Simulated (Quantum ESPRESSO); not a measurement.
**Electronic-structure run of Re (part 1 of 2)**

The run: band-structure run of Re (P6₃/mmc, 2 atoms in the cell). Method and program: Kohn-Sham DFT of a periodic cell, PBE, PseudoDojo 0.4.1 SR PBE standard, no spin polarisation (Quantum ESPRESSO 7.5).

The structure derives from an entry of the Crystallography Open Database.

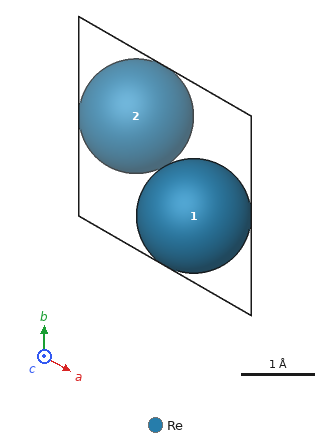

The input geometry (spheres-only view of the cell of the calculation, along the c axis; atoms are numbered from 1 in the order of the input). An atom can appear more than once, as a periodic image.

## Key numbers

```json
{"quantity": "outcome", "value": "converged"}
{"quantity": "space group (tolerance 0.01 Å)", "value": "P6₃/mmc (194)"}
{"quantity": "electrons treated", "value": "30"}
{"quantity": "free energy", "value": "−4723.5623 eV"}
{"quantity": "Fermi energy", "value": "24.172 eV"}
{"quantity": "gap on the k-point mesh", "value": "none (metallic)"}
{"quantity": "pressure", "value": "5.83 GPa"}
{"quantity": "largest force (length of the vector)", "value": "under 0.001 eV/Å"}
{"quantity": "hardware", "value": "1 thread of Arm Neoverse V1, 24 GiB of memory available, shared host"}
{"quantity": "wall time", "value": "71 s"}
{"quantity": "peak memory", "value": "0.09 GiB"}
```

## Notes

Spin–orbit coupling is left out, which matters for Re. The cell is under a pressure of 5.8 GPa at this level, so it is not at its volume of zero pressure.

## The input
```
&CONTROL
  calculation = 'scf'
  prefix = 'pwscf'
  outdir = './tmp'
  pseudo_dir = './pseudo'
  tprnfor = .true.
  tstress = .true.
  disk_io = 'low'
/
&SYSTEM
  ibrav = 0
  celldm(1) = 8
  nat = 2
  ntyp = 1
  ecutwfc = 72
  nbnd = 22
  occupations = 'smearing'
  smearing = 'fd'
  degauss = 0.00367493
/
&ELECTRONS
  conv_thr = 4d-10
  electron_maxstep = 120
  mixing_beta = 0.5
/
ATOMIC_SPECIES
Re   186.2070 Re.upf
CELL_PARAMETERS alat
  0.6521444856084   0.0000000000000   0.0000000000000
 -0.3260722428042   0.5647736914823   0.0000000000000
  0.0000000000000   0.0000000000000   1.0530971261008
ATOMIC_POSITIONS crystal
Re     0.6666666667    0.3333333333    0.7500000000
Re     0.3333333333    0.6666666667    0.2500000000
K_POINTS automatic
11 11 6 0 0 0
```

## File bands.in
```
&CONTROL
  calculation = 'bands'
  prefix = 'pwscf'
  outdir = './tmp'
  pseudo_dir = './pseudo'
  disk_io = 'low'
  verbosity = 'high'
/
&SYSTEM
  ibrav = 0
  celldm(1) = 8
  nat = 2
  ntyp = 1
  ecutwfc = 72
  nbnd = 22
  occupations = 'smearing'
  smearing = 'fd'
  degauss = 0.00367493
/
&ELECTRONS
  conv_thr = 1d-08
  electron_maxstep = 120
  mixing_beta = 0.5
  diago_full_acc = .true.
  startingwfc = 'random'
/
ATOMIC_SPECIES
Re   186.2070 Re.upf
CELL_PARAMETERS alat
  0.6521444856084   0.0000000000000   0.0000000000000
 -0.3260722428042   0.5647736914823   0.0000000000000
  0.0000000000000   0.0000000000000   1.0530971261008
ATOMIC_POSITIONS crystal
Re     0.6666666667    0.3333333333    0.7500000000
Re     0.3333333333    0.6666666667    0.2500000000
K_POINTS crystal
60
 0.0000000000  0.0000000000  0.0000000000 1
 0.0714285714  0.0000000000  0.0000000000 1
 0.1428571429  0.0000000000  0.0000000000 1
 0.2142857143  0.0000000000  0.0000000000 1
 0.2857142857  0.0000000000  0.0000000000 1
 0.3571428571  0.0000000000  0.0000000000 1
 0.4285714286  0.0000000000  0.0000000000 1
 0.5000000000  0.0000000000  0.0000000000 1
 0.4583333333  0.0833333333  0.0000000000 1
 0.4166666667  0.1666666667  0.0000000000 1
 0.3750000000  0.2500000000  0.0000000000 1
 0.3333333333  0.3333333333  0.0000000000 1
 0.2962962963  0.2962962963  0.0000000000 1
 0.2592592593  0.2592592593  0.0000000000 1
 0.2222222222  0.2222222222  0.0000000000 1
 0.1851851852  0.1851851852  0.0000000000 1
 0.1481481481  0.1481481481  0.0000000000 1
 0.1111111111  0.1111111111  0.0000000000 1
 0.0740740741  0.0740740741  0.0000000000 1
 0.0370370370  0.0370370370  0.0000000000 1
 0.0000000000  0.0000000000  0.0000000000 1
 0.0000000000  0.0000000000  0.1250000000 1
 0.0000000000  0.0000000000  0.2500000000 1
 0.0000000000  0.0000000000  0.3750000000 1
 0.0000000000  0.0000000000  0.5000000000 1
 0.0625000000  0.0000000000  0.5000000000 1
 0.1250000000  0.0000000000  0.5000000000 1
 0.1875000000  0.0000000000  0.5000000000 1
 0.2500000000  0.0000000000  0.5000000000 1
 0.3125000000  0.0000000000  0.5000000000 1
 0.3750000000  0.0000000000  0.5000000000 1
 0.4375000000  0.0000000000  0.5000000000 1
 0.5000000000  0.0000000000  0.5000000000 1
 0.4666666667  0.0666666667  0.5000000000 1
 0.4333333333  0.1333333333  0.5000000000 1
 0.4000000000  0.2000000000  0.5000000000 1
 0.3666666667  0.2666666667  0.5000000000 1
 0.3333333333  0.3333333333  0.5000000000 1
 0.3030303030  0.3030303030  0.5000000000 1
 0.2727272727  0.2727272727  0.5000000000 1
 0.2424242424  0.2424242424  0.5000000000 1
 0.2121212121  0.2121212121  0.5000000000 1
 0.1818181818  0.1818181818  0.5000000000 1
 0.1515151515  0.1515151515  0.5000000000 1
 0.1212121212  0.1212121212  0.5000000000 1
 0.0909090909  0.0909090909  0.5000000000 1
 0.0606060606  0.0606060606  0.5000000000 1
 0.0303030303  0.0303030303  0.5000000000 1
 0.0000000000  0.0000000000  0.5000000000 1
 0.5000000000  0.0000000000  0.5000000000 1
 0.5000000000  0.0000000000  0.4000000000 1
 0.5000000000  0.0000000000  0.3000000000 1
 0.5000000000  0.0000000000  0.2000000000 1
 0.5000000000  0.0000000000  0.1000000000 1
 0.5000000000  0.0000000000  0.0000000000 1
 0.3333333333  0.3333333333  0.0000000000 1
 0.3333333333  0.3333333333  0.1250000000 1
 0.3333333333  0.3333333333  0.2500000000 1
 0.3333333333  0.3333333333  0.3750000000 1
 0.3333333333  0.3333333333  0.5000000000 1
```

Launched with:
```bash
OMP_NUM_THREADS=1 pw.x -in pw.in > pw.out
OMP_NUM_THREADS=1 pw.x -in bands.in > bands.out
```

## The program's output
```
This program is part of the open-source Quantum ESPRESSO suite
     for quantum simulation of materials; please cite
         "P. Giannozzi et al., J. Phys.:Condens. Matter 21 395502 (2009);
         "P. Giannozzi et al., J. Phys.:Condens. Matter 29 465901 (2017);
         "P. Giannozzi et al., J. Chem. Phys. 152 154105 (2020);
          URL
     in publications or presentations arising from this work. More details at

     Message from routine setup:
     using ibrav=0 with symmetry is DISCOURAGED, use correct ibrav instead

     G-vector sticks info
     --------------------
     sticks:   dense  smooth     PW     G-vecs:    dense   smooth      PW
     Sum         547     547    163                16383    16383    2755

     Using Slab Decomposition

     bravais-lattice index     =            0
     lattice parameter (alat)  =       8.0000  a.u.
     unit-cell volume          =     198.5897 (a.u.)^3
     number of atoms/cell      =            2
     number of atomic types    =            1
     number of electrons       =        30.00
     number of Kohn-Sham states=           22
     kinetic-energy cutoff     =      72.0000  Ry
     charge density cutoff     =     288.0000  Ry
     scf convergence threshold =      4.0E-10
     mixing beta               =       0.5000
     number of iterations used =            8  plain     mixing
     Exchange-correlation= PBE
                           (   1   4   3   4   0   0   0)

     celldm(1)=   8.000000  celldm(2)=   0.000000  celldm(3)=   0.000000
     celldm(4)=   0.000000  celldm(5)=   0.000000  celldm(6)=   0.000000

     crystal axes: (cart. coord. in units of alat)
               a(1) = (   0.652144   0.000000   0.000000 )
               a(2) = (  -0.326072   0.564774   0.000000 )
               a(3) = (   0.000000   0.000000   1.053097 )

     reciprocal axes: (cart. coord. in units 2 pi/alat)
               b(1) = (  1.533403  0.885310 -0.000000 )
               b(2) = (  0.000000  1.770621  0.000000 )
               b(3) = (  0.000000 -0.000000  0.949580 )

     PseudoPot. # 1 for Re read from file:
     Re.upf
     Pseudo is Norm-conserving + core correction, Zval = 15.0
     Generated using ONCVPSP code by D. R. Hamann
     Using radial grid of 1378 points,  8 beta functions with:
                l(1) =   0
                l(2) =   0
                l(3) =   1
                l(4) =   1
                l(5) =   2
                l(6) =   2
                l(7) =   3
                l(8) =   3

     atomic species   valence    mass     pseudopotential
     Re               15.00   186.20700     Re( 1.00)

     24 Sym. Ops., with inversion, found (12 have fractional translation)

   Cartesian axes

     site n.     atom                  positions (alat units)
         1        Re     tau(   1) = (   0.3260722   0.1882579   0.7898228  )
         2        Re     tau(   2) = (  -0.0000000   0.3765158   0.2632743  )

     number of k points=    64  Fermi-Dirac smearing, width (Ry)=  0.0037
                       cart. coord. in units 2pi/alat
        k(    1) = (   0.0000000   0.0000000   0.0000000), wk =   0.0027548
        k(    2) = (   0.0000000   0.0000000   0.1582633), wk =   0.0055096
        k(    3) = (   0.0000000   0.0000000   0.3165267), wk =   0.0055096
        k(    4) = (   0.0000000   0.0000000  -0.4747900), wk =   0.0027548
        k(    5) = (   0.0000000   0.1609655   0.0000000), wk =   0.0165289
        k(    6) = (   0.0000000   0.1609655   0.1582633), wk =   0.0330579
        k(    7) = (   0.0000000   0.1609655   0.3165267), wk =   0.0330579
        k(    8) = (   0.0000000   0.1609655  -0.4747900), wk =   0.0165289
        k(    9) = (   0.0000000   0.3219310   0.0000000), wk =   0.0165289
        k(   10) = (   0.0000000   0.3219310   0.1582633), wk =   0.0330579
        k(   11) = (   0.0000000   0.3219310   0.3165267), wk =   0.0330579
        k(   12) = (   0.0000000   0.3219310  -0.4747900), wk =   0.0165289
        k(   13) = (   0.0000000   0.4828966   0.0000000), wk =   0.0165289
        k(   14) = (   0.0000000   0.4828966   0.1582633), wk =   0.0330579
        k(   15) = (   0.0000000   0.4828966   0.3165267), wk =   0.0330579
        k(   16) = (   0.0000000   0.4828966  -0.4747900), wk =   0.0165289
        k(   17) = (   0.0000000   0.6438621   0.0000000), wk =   0.0165289
        k(   18) = (   0.0000000   0.6438621   0.1582633), wk =   0.0330579
        k(   19) = (   0.0000000   0.6438621   0.3165267), wk =   0.0330579
        k(   20) = (   0.0000000   0.6438621  -0.4747900), wk =   0.0165289
        k(   21) = (   0.0000000   0.8048276   0.0000000), wk =   0.0165289
        k(   22) = (   0.0000000   0.8048276   0.1582633), wk =   0.0330579
        k(   23) = (   0.0000000   0.8048276   0.3165267), wk =   0.0330579
        k(   24) = (   0.0000000   0.8048276  -0.4747900), wk =   0.0165289
        k(   25) = (   0.1394002   0.2414483   0.0000000), wk =   0.0165289
        k(   26) = (   0.1394002   0.2414483   0.1582633), wk =   0.0330579
        k(   27) = (   0.1394002   0.2414483   0.3165267), wk =   0.0330579
        k(   28) = (   0.1394002   0.2414483  -0.4747900), wk =   0.0165289
        k(   29) = (   0.1394002   0.4024138   0.0000000), wk =   0.0330579
        k(   30) = (   0.1394002   0.4024138   0.1582633), wk =   0.0661157
        k(   31) = (   0.1394002   0.4024138   0.3165267), wk =   0.0661157
        k(   32) = (   0.1394002   0.4024138  -0.4747900), wk =   0.0330579
        k(   33) = (   0.1394002   0.5633793   0.0000000), wk =   0.0330579
        k(   34) = (   0.1394002   0.5633793   0.1582633), wk =   0.0661157
        k(   35) = (   0.1394002   0.5633793   0.3165267), wk =   0.0661157
        k(   36) = (   0.1394002   0.5633793  -0.4747900), wk =   0.0330579
        k(   37) = (   0.1394002   0.7243448   0.0000000), wk =   0.0330579
        k(   38) = (   0.1394002   0.7243448   0.1582633), wk =   0.0661157
        k(   39) = (   0.1394002   0.7243448   0.3165267), wk =   0.0661157
        k(   40) = (   0.1394002   0.7243448  -0.4747900), wk =   0.0330579
        k(   41) = (   0.1394002   0.8853104   0.0000000), wk =   0.0165289
        k(   42) = (   0.1394002   0.8853104   0.1582633), wk =   0.0330579
        k(   43) = (   0.1394002   0.8853104   0.3165267), wk =   0.0330579
        k(   44) = (   0.1394002   0.8853104  -0.4747900), wk =   0.0165289
        k(   45) = (   0.2788005   0.4828966   0.0000000), wk =   0.0165289
        k(   46) = (   0.2788005   0.4828966   0.1582633), wk =   0.0330579
        k(   47) = (   0.2788005   0.4828966   0.3165267), wk =   0.0330579
        k(   48) = (   0.2788005   0.4828966  -0.4747900), wk =   0.0165289
        k(   49) = (   0.2788005   0.6438621   0.0000000), wk =   0.0330579
        k(   50) = (   0.2788005   0.6438621   0.1582633), wk =   0.0661157
        k(   51) = (   0.2788005   0.6438621   0.3165267), wk =   0.0661157
        k(   52) = (   0.2788005   0.6438621  -0.4747900), wk =   0.0330579
        k(   53) = (   0.2788005   0.8048276   0.0000000), wk =   0.0330579
        k(   54) = (   0.2788005   0.8048276   0.1582633), wk =   0.0661157
        k(   55) = (   0.2788005   0.8048276   0.3165267), wk =   0.0661157
        k(   56) = (   0.2788005   0.8048276  -0.4747900), wk =   0.0330579
        k(   57) = (   0.4182007   0.7243448   0.0000000), wk =   0.0165289
        k(   58) = (   0.4182007   0.7243448   0.1582633), wk =   0.0330579
        k(   59) = (   0.4182007   0.7243448   0.3165267), wk =   0.0330579
        k(   60) = (   0.4182007   0.7243448  -0.4747900), wk =   0.0165289
        k(   61) = (   0.4182007   0.8853104   0.0000000), wk =   0.0165289
        k(   62) = (   0.4182007   0.8853104   0.1582633), wk =   0.0330579
        k(   63) = (   0.4182007   0.8853104   0.3165267), wk =   0.0330579
        k(   64) = (   0.4182007   0.8853104  -0.4747900), wk =   0.0165289

     Dense  grid:    16383 G-vectors     FFT dimensions: (  30,  30,  48)

     Initial potential from superposition of free atoms

     starting charge      29.9994, renormalised to      30.0000
     Starting wfcs are   20 randomized atomic wfcs +    2 random wfcs

     Self-consistent Calculation

     iteration #  1     ecut=    72.00 Ry     beta= 0.50
     Davidson diagonalization with overlap
     ethr =  1.00E-02,  avg # of iterations =  3.7

     Threshold (ethr) on eigenvalues was too large:
     Diagonalizing with lowered threshold

     Davidson diagonalization with overlap
     ethr =  2.22E-04,  avg # of iterations =  1.8

     total energy              =    -347.16651379 Ry
     estimated scf accuracy    <       0.06978121 Ry

     iteration #  2     ecut=    72.00 Ry     beta= 0.50
     Davidson diagonalization with overlap
     ethr =  2.33E-04,  avg # of iterations =  2.0

     total energy              =    -347.17512329 Ry
     estimated scf accuracy    <       0.00284349 Ry

     iteration #  3     ecut=    72.00 Ry     beta= 0.50
     Davidson diagonalization with overlap
     ethr =  9.48E-06,  avg # of iterations =  3.4

     total energy              =    -347.17541052 Ry
     estimated scf accuracy    <       0.00029628 Ry

     iteration #  4     ecut=    72.00 Ry     beta= 0.50
     Davidson diagonalization with overlap
     ethr =  9.88E-07,  avg # of iterations =  2.2

     total energy              =    -347.17542489 Ry
     estimated scf accuracy    <       0.00000541 Ry

     iteration #  5     ecut=    72.00 Ry     beta= 0.50
     Davidson diagonalization with overlap
     ethr =  1.80E-08,  avg # of iterations =  2.2

     total energy              =    -347.17542667 Ry
     estimated scf accuracy    <       0.00000070 Ry

     iteration #  6     ecut=    72.00 Ry     beta= 0.50
     Davidson diagonalization with overlap
     ethr =  2.34E-09,  avg # of iterations =  2.0

     total energy              =    -347.17542682 Ry
     estimated scf accuracy    <       0.00000002 Ry

     iteration #  7     ecut=    72.00 Ry     beta= 0.50
     Davidson diagonalization with overlap
     ethr =  5.13E-11,  avg # of iterations =  2.0

     total energy              =    -347.17542682 Ry
     estimated scf accuracy    <          2.1E-09 Ry

     iteration #  8     ecut=    72.00 Ry     beta= 0.50
     Davidson diagonalization with overlap
     ethr =  7.14E-12,  avg # of iterations =  2.0

     End of self-consistent calculation

          k = 0.0000 0.0000 0.0000 (  2009 PWs)   bands (ev):

   -55.7236 -55.6011 -18.1844 -17.1335 -17.1335 -16.9587 -16.9587 -16.9374
    14.2964  17.5427  22.5943  22.5943  22.5957  23.4321  23.4321  24.3615
    24.3615  24.7635  27.5398  27.5398  34.1224  37.6002

          k = 0.0000 0.0000 0.1583 (  2045 PWs)   bands (ev):

   -55.7155 -55.6094 -18.1059 -17.1219 -17.1219 -17.0266 -16.9705 -16.9705
    14.6271  17.5529  22.4027  22.4560  22.4560  23.2330  23.2330  23.9016
    24.8024  24.8024  27.5641  27.5641  35.4223  37.0400

          k = 0.0000 0.0000 0.3165 (  2021 PWs)   bands (ev):

   -55.6932 -55.6320 -17.8882 -17.2657 -17.0901 -17.0901 -17.0027 -17.0027
    15.5266  17.3955  21.9802  22.3408  22.3408  22.4529  22.8172  22.8172
    25.7473  25.7473  27.3859  27.3859  36.8104  38.2230

          k = 0.0000 0.0000-0.4748 (  2062 PWs)   bands (ev):

   -55.6627 -55.6627 -17.5823 -17.5823 -17.0466 -17.0466 -17.0466 -17.0466
    16.6566  16.6566  21.7836  21.7836  22.4670  22.4670  22.4670  22.4670
    26.7316  26.7316  26.7316  26.7316  37.3524  37.3524

          k = 0.0000 0.1610 0.0000 (  2031 PWs)   bands (ev):

   -55.7156 -55.5975 -18.1530 -17.2066 -17.1570 -17.0347 -16.9696 -16.9506
    14.6357  17.8564  21.9553  22.9015  23.0858  23.2434  23.5376  23.7225
    24.1088  24.2999  27.7120  28.8512  34.1104  38.3464

          k = 0.0000 0.1610 0.1583 (  2039 PWs)   bands (ev):

   -55.7078 -55.6055 -18.0799 -17.1925 -17.1446 -17.0943 -16.9877 -16.9823
    14.9569  17.8780  21.9711  22.5499  22.6334  22.7165  23.4995  23.6739
    24.6298  24.6907  27.6917  28.4130  35.4294  37.7688

          k = 0.0000 0.1610 0.3165 (  2030 PWs)   bands (ev):

   -55.6863 -55.6272 -17.8772 -17.3032 -17.1523 -17.1106 -17.0408 -17.0169
    15.8370  17.7332  21.6655  21.8913  22.1055  22.5811  23.0747  23.0832
    25.6294  25.7206  27.4133  27.7344  37.5096  37.9466

          k = 0.0000 0.1610-0.4748 (  2026 PWs)   bands (ev):

   -55.6568 -55.6568 -17.5935 -17.5935 -17.0979 -17.0979 -17.0639 -17.0639
    16.9688  16.9688  21.4111  21.4111  22.4713  22.4713  22.7139  22.7139
    26.6686  26.6686  26.8318  26.8318  37.9188  37.9188

          k = 0.0000 0.3219 0.0000 (  2038 PWs)   bands (ev):

   -55.6936 -55.5882 -18.0639 -17.4020 -17.2328 -17.2178 -17.0006 -16.9907
    15.5684  18.5986  21.2816  21.9017  22.6270  23.5496  23.7942  23.8763
    23.9285  24.5593  28.0480  31.0553  33.9025  39.9534

          k = 0.0000 0.3219 0.1583 (  2036 PWs)   bands (ev):

   -55.6866 -55.5953 -18.0096 -17.3791 -17.2850 -17.2035 -17.0215 -17.0154
    15.8495  18.6626  21.3378  21.3725  22.4144  23.2399  23.3997  24.1597
    24.6190  24.7420  27.9302  29.9698  35.3022  39.5130
```
